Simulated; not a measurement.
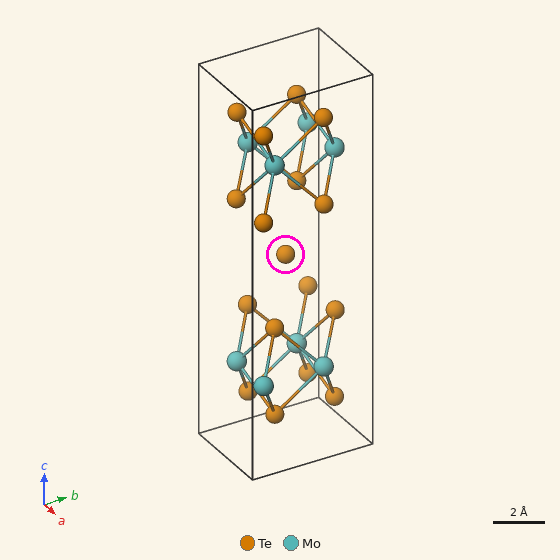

Crystal structure, ball-and-stick style, seen slightly off an axis. The parallelepiped is the supercell. The host is Te₂Mo, in a cell of 24 sites, and the cell carries a charge of -1. A ring marks the defect's site.

### Which defect is modelled here, and what are its neighbours?

An interstitial tellurium atom. It has no bonds drawn to it.

Theory: DFT PBE, scalar-relativistic, plane waves, PAW. Numerical settings: a plane-wave cutoff of 420 eV, the zone sampled with 2×2×2 points, Gaussian smearing of 0.01 eV, collinear spins.

### Is the defect magnetic?

Yes, a net moment of 0.5 μB per cell in this solution, though bands are partly filled on the k-mesh, so it needn't be a moment of the defect.

The atoms were relaxed in the host's cell with the program, DFT PBE, scalar-relativistic, plane waves, PAW.

Cost: the PBE relaxation behind this (25 atoms in its input) took 4.5 min (wall time) on 4 threads of virtual AMD Turin (Zen 5), with a peak memory of 3.9 GiB. The machine was shared, and the program was a development build.
